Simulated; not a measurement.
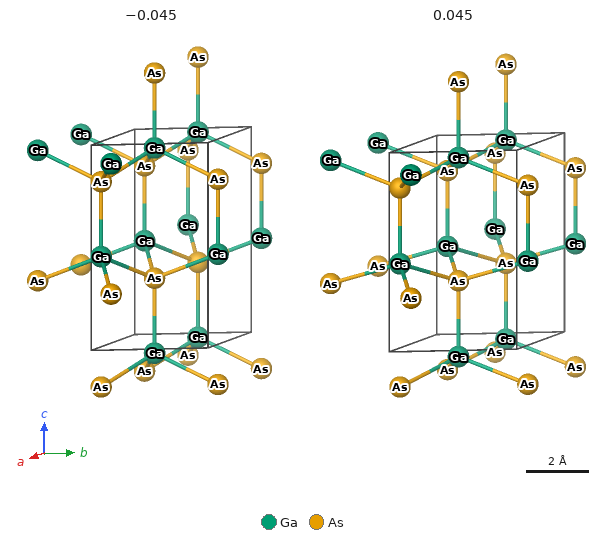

Crystalline GaAs (set up in P6_3mc), under biaxial strain in the a–b plane (c and atoms relaxed), with energies (extrapolated to zero smearing) counted from the relaxed crystal, which is the row at zero. The picture shows the first and the last member. A ball-and-stick model of the cell of the calculation, repeated 2 × 1 × 1 with one cell outlined, seen slightly off an axis.

Computed with an electronic-structure code: DFT PBE, scalar-relativistic, plane waves, PAW. (plane-wave cutoff 420 eV; k-point mesh 12 × 12 × 6; occupations gaussian; smearing width 0.02 eV; no spin polarisation; force threshold 0.008 eV/Å)

| strain | energy (meV/atom) | a (Å) | c (Å) |
| --- | --- | --- | --- |
| −0.045 | 50.00 | 3.867 | 6.790 |
| −0.03 | 21.54 | 3.928 | 6.749 |
| −0.015 | ? | ? | ? |
| 0.0 | 0.00 | 4.049 | 6.673 |
| 0.015 | 4.72 | 4.110 | 6.644 |
| 0.03 | 18.19 | 4.171 | 6.614 |
| 0.045 | 39.40 | 4.231 | 6.585 |

Fill in the missing row.

A parabola through three neighbouring rows (−0.045, −0.03, 0.0) gives, with Lagrange weights, (−0.3333)(50.00) + (1.0000)(21.54) + (0.3333)(0.00) = 4.88 meV/atom. The calculation gives 5.24 meV/atom (a = 3.988 Å, c = 6.711 Å). The estimate is 0.36 meV/atom too low. From the first member to the last: As–Ga 2.413 → 2.566 Å, As–Ga 2.479 → 2.508 Å.

The whole series:

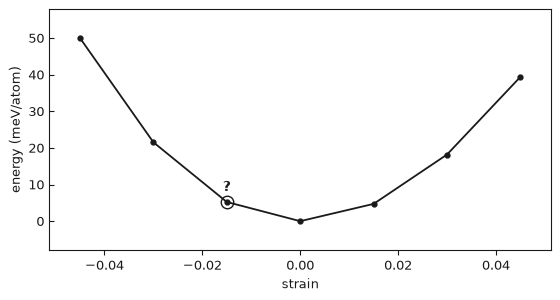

Wall times with 4 atoms in the input, where recorded: PBE single point, 24 s; PBE cell relaxation (6 runs), 73 s to 1.9 min each. They ran on one thread of Intel Xeon Platinum 8488C (Sapphire Rapids). Launch command: `dft run input.yaml --threads 1 --pin off --max-ram 2560MiB --backend cpu --events-out ev --progress --plain --runs-dir out`. Each time covers all that its run computed. The hosts were shared with other jobs. The program was a development build.
